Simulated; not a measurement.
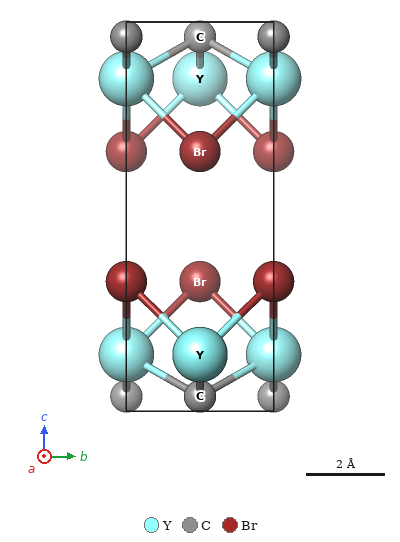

**Figure 1.** The input geometry (ball-and-stick view of the cell 2 times as large as that of the calculation, set on its symmetry axes, along the a axis).

Run report: YCBr, single-point calculation

YCBr (6 atoms in the cell), computed with DFT PBE+D3(BJ), scalar-relativistic, plane waves, PAW, no spin polarisation.

The structure derives from a Materials Project entry.

### Input
```yaml
crystal:
  lattice:
    - [3.4935526974, -1.89439051, 0.0]
    - [3.4935526974, 1.89439051, 0.0]
    - [-1.6526280401, 0.0, 10.0153380938]
  atoms:
    - { symbol: "Y", position: [0.59294779, 0.59294779, 0.85460996] }
    - { symbol: "Y", position: [0.40705221, 0.40705221, 0.14539004] }
    - { symbol: C, position: [0.91254613, 0.91254613, 0.96217407] }
    - { symbol: C, position: [0.08745387, 0.08745387, 0.03782593] }
    - { symbol: Br, position: [0.2039988, 0.2039988, 0.66713277] }
    - { symbol: Br, position: [0.7960012, 0.7960012, 0.33286723] }
basis:
  ecutwfc: 420
kpoints:
  mp_grid: { grid: [6, 6, 2] }
hamiltonian:
  xc: pbe
  dispersion: d3bj
scf:
  occupations: { method: gaussian, width: 0.1 }
output:
  forces: true
  stress: true
  eigenvalues: true
```

Run as:
```bash
dft run input.yaml --threads 2 --pin off --max-ram 5120MiB --backend cpu --events-out ev --progress --plain --runs-dir out
```

### Output
```
Engine: dft, aarch64-unknown-linux-gnu
Pseudopotentials: kind: paw
Pseudopotential: Y, paw, valence charge 11, recommended cutoff 420 eV (normal), Y.paw
Pseudopotential: C, paw, valence charge 4, recommended cutoff 420 eV (normal), C.paw
Pseudopotential: Br, paw, valence charge 7, recommended cutoff 420 eV (normal), Br.paw
Functional definition: PBE
  parameter kappa = 0.804
  parameter beta = 0.06672455060314922
  exchange = pbe_x(kappa = kappa, mu = beta*pi^2/3)
  correlation = pbe_c(beta = beta)
Crystal: 6 atoms, lattice volume = 132.566 Å³
Basis set: ecut = 420 eV, 2605 PW (Γ), exchange–correlation on 54×54×144 points (8 copies of the dense FFT grid, shifted against one another)
Bands: 28, of which v1, the nominal top of the filled ones, is band 22 counted from 1 (21 counted from 0)
Symmetry: 4 space group operations
Space group: C2/m (ITA 12), of the structure as read, at distance tolerance 5.1e-5 Å
k-points: 26 of 72
Non-local potential: Y, projectors of the file, l = 0: 3, l = 1: 2, l = 2: 2, l = 3: 1
Non-local potential: C, projectors of the file, l = 0: 2, l = 1: 2, l = 2: 1
Non-local potential: Br, projectors of the file, l = 0: 2, l = 1: 2, l = 2: 2
PAW form: soft (Blöchl's): semilocal exchange-correlation on the pseudo side does not see the compensation charge
PAW one-centre angular grid: Y, 590 points (default); XC on 64 Gauss nodes
PAW one-centre angular grid: C, 110 points (default); XC on 64 Gauss nodes
PAW one-centre angular grid: Br, 110 points (default); XC on 64 Gauss nodes
Initial density: superposition of atomic densities (neutral atoms: chi_scale 0, normalization atom), corrected by the library's trained network
Initial wavefunctions: pseudopotential atomic-orbital guess
Functional: x = pbe(κ = 0.804, μ = 0.2195149727645171), c = pbe(β = 0.06672455060314922)
SCF iter   1: F=—  HF=-13773.732911 eV  |F-HF|=—  |Δ(HF+E_count)|=         —  Δρ=2.44e-3  dr2=9.79e-3  ethr=1.77e-3  ⟨swp⟩=6.2  Hψ=3495  notcnv=0
preconditioner: auto → LDOS  [metal: Δε(μ)=0.045 eV  Ē_g=9.268 eV  σ=0.100 eV  W_gap=0.24  n_scr=30 (ndim 8)  ℏωp=17.1 eV  f_vac=0.053  D(μ)=2.58/eV (n_scr^D=8)  β→1.0]
SCF iter   2: F=—  HF=-13773.735697 eV  |F-HF|=—  |Δ(HF+E_count)|=   2.79e-3  Δρ=1.05e-3  dr2=5.38e-3  ethr=2.23e-5  ⟨swp⟩=2.3  Hψ=1551  notcnv=0
SCF iter   3: F=—  HF=-13773.734877 eV  |F-HF|=—  |Δ(HF+E_count)|=   8.20e-4  Δρ=4.89e-4  dr2=6.67e-4  ethr=1.22e-5  ⟨swp⟩=2.0  Hψ=957  notcnv=0
SCF iter   4: F=—  HF=-13773.734756 eV  |F-HF|=—  |Δ(HF+E_count)|=   1.21e-4  Δρ=1.89e-4  dr2=7.63e-5  ethr=1.52e-6  ⟨swp⟩=2.0  Hψ=1054  notcnv=0
SCF iter   5: F=—  HF=-13773.734728 eV  |F-HF|=—  |Δ(HF+E_count)|=   2.85e-5  Δρ=6.11e-5  dr2=8.06e-6  ethr=1.73e-7  ⟨swp⟩=2.0  Hψ=991  notcnv=0
SCF iter   6: F=—  HF=-13773.734727 eV  |F-HF|=—  |Δ(HF+E_count)|=   7.12e-7  Δρ=1.65e-5  dr2=4.11e-7  ethr=1.83e-8  ⟨swp⟩=2.0  Hψ=996  notcnv=0
SCF iter   7: F=-13773.734727 eV  HF=-13773.734727 eV  |F-HF|=8.73e-11  |Δ(HF+E_count)|=   6.40e-8  Δρ=4.23e-6  dr2=2.60e-8  ethr=2.27e-10  ⟨swp⟩=10.0  Hψ=3586  notcnv=0
SCF 1 converged in 7 iterations: F = -13773.734727 eV  dr2 = 2.60e-8
  greatest PAW one-centre occupation: 0.993 electrons in one spin orbital (limit 2), on the Y atom at site 1 (counted from 0), in its partial waves of l = 0
```

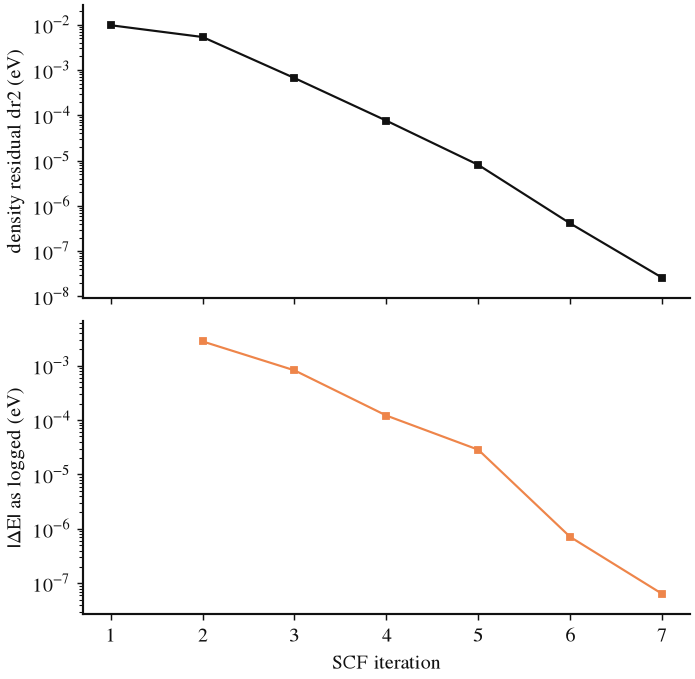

**Figure 2.** Convergence of the self-consistent field: density residual dr2 and size of the energy change against the SCF iteration. The residual falls at every step.

```
SCF converged after 7 iterations
Free energy (F): -13773.734727 eV
Harris-Foulkes:  -13773.734727 eV  (|F-HF|=8.73e-11)
Internal energy: -13773.721733 eV  (E = F + TS)
E sigma→0 (E₀):  -13773.728230 eV
Entropy (-TS):   -0.012994 eV (-2.166 meV/atom)
Fermi energy:    8.094714 eV
--- Per-component energies (eV) ---
  E_band       = -280.137431
  E_kinetic    = 1055.922789
  E_local      = -2944.214950  (includes V_loc(G=0)·N_el)
  E_nonlocal   = 294.936035
  E_hartree    = 1091.280029
  E_xc         = -974.137260
  E_vxc        = -727.460343  (∫ρ·V_xc dr)
  E_paw        = -10341.669372  (= ΣΔE_a)
  E_vpaw       = -141.879975  (= ΣTr[D̂ρ^β])
  E_aug_tail   = 0.000020  (compensation charges beyond the density's cutoff)
  E_ewald      = -1954.312358
  E_disp       = -1.526666  (pairwise vdW)
  E_smearing   = -0.012994  (= −TS)
  E_closure    = 0.000000  (closes the sum)
  Σ components = -13773.734727   (vs F -13773.734727, Δ=0.00e0)
--- Forces (eV/Å), atoms counted from 1 ---
  atom   1  Y     -0.06991410     0.00000000     0.01392666
  atom   2  Y      0.06991410     0.00000000    -0.01392666
  atom   3  C     -0.01415163     0.00000000    -0.03157711
  atom   4  C      0.01415163     0.00000000     0.03157711
  atom   5  Br     0.01255356     0.00000000     0.03197965
  atom   6  Br    -0.01255356     0.00000000    -0.03197965
  max |Σ_I F_I| component: 0.00e0 eV/Å
--- Stress (GPa, compression-positive) ---
       -1.437697       0.000000       0.147211
        0.000000      -1.246657       0.000000
        0.147211       0.000000      -0.967434
  P = ⅓ Tr σ = -1.2173 GPa (-12.173 kbar)
--- Band table (eV; the first three rows and the last of 26) ---
  k-point 0: bands = ["-34.8659", "-34.8341", "-15.2146", "-14.8615", "-14.8326", "-14.8182", "-14.7733", "-14.7163", "-8.1501", "-7.9494", "-6.8710", "0.9833", "2.4268", "2.9429", "3.3273", "3.7921", "4.7141", "4.7536", "4.8315", "4.9202", "5.1402", "7.5259", "7.7456", "8.8079", "10.0185", "10.5439", "10.7853", "10.8077"]
  k-point 1: bands = ["-34.8659", "-34.8341", "-15.2144", "-14.8618", "-14.8326", "-14.8182", "-14.7733", "-14.7164", "-8.0736", "-8.0364", "-6.8592", "0.9273", "2.6964", "2.7625", "3.3234", "4.0273", "4.2992", "4.8146", "4.8242", "4.9934", "5.0761", "7.5265", "7.8285", "8.8143", "10.0627", "10.8018", "10.8175", "11.0166"]
  k-point 2: bands = ["-34.8598", "-34.8303", "-15.1870", "-14.9286", "-14.8893", "-14.8448", "-14.7808", "-14.7358", "-8.0357", "-7.8884", "-6.8547", "1.0718", "2.3486", "3.0628", "3.4818", "3.7595", "4.1508", "4.4125", "4.5331", "4.7166", "4.8741", "7.0796", "8.0565", "9.2234", "10.4691", "10.7816", "11.0348", "11.2910"]
  k-point 25: bands = ["-34.8422", "-34.8300", "-15.2336", "-15.0052", "-14.9073", "-14.8949", "-14.8317", "-14.8186", "-7.8408", "-7.7662", "-6.7086", "0.7113", "2.2720", "2.8386", "3.2286", "3.2347", "3.6485", "4.2800", "4.4221", "4.6905", "4.9809", "7.5264", "10.0532", "10.1968", "10.8664", "11.1304", "11.5167", "11.8195"]
```

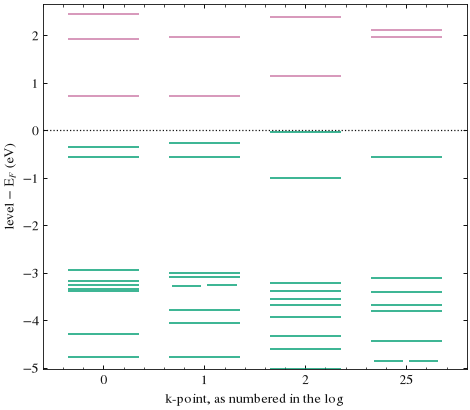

**Figure 3.** Kohn–Sham levels near the Fermi level (dotted) at the few k-points that the log prints; levels within 0.02 eV of each other stand side by side. The system is metallic on the full mesh.

### Summary

| quantity | value |
| --- | --- |
| outcome | converged |
| space group (tolerance 0.01 Å) | C2/m (12) |
| electrons treated | 44 |
| free energy | −13773.7347 eV |
| Fermi energy | 8.095 eV |
| gap on the k-point mesh | none (metallic) |
| pressure | −1.22 GPa |
| largest force (length of the vector) | 0.071 eV/Å |
| hardware | 2 threads of Arm Neoverse V2, 24 GiB of memory available, shared host |
| wall time | 2.3 s (CPU time 4.5 s) |
| peak memory | 0.42 GiB |
